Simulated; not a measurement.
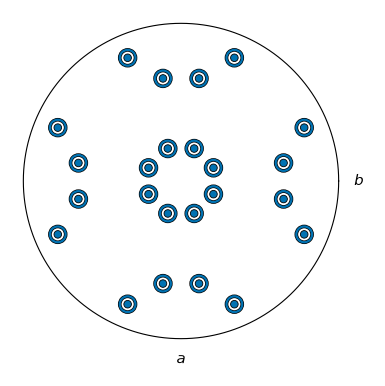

Stereographic projection: filled dots lie in the upper hemisphere, open rings in the lower. The c axis points at the viewer. The poles are all faces of one general form. Computed from the symmetry operations of a computed or model structure of composition Ge.

### Name the crystal class.

m-3m (Oh), order 48, cubic system: three fourfold axes, four threefold axes, six twofold axes, nine mirror planes, an inversion centre.

### Can such a crystal be piezoelectric, pyroelectric or chiral?

It is centrosymmetric, so neither piezoelectric nor pyroelectric; it is not chiral.

Cost: the run behind this (2 atoms in its input) took 26 s on one thread (processor not recorded). The program was a development build.
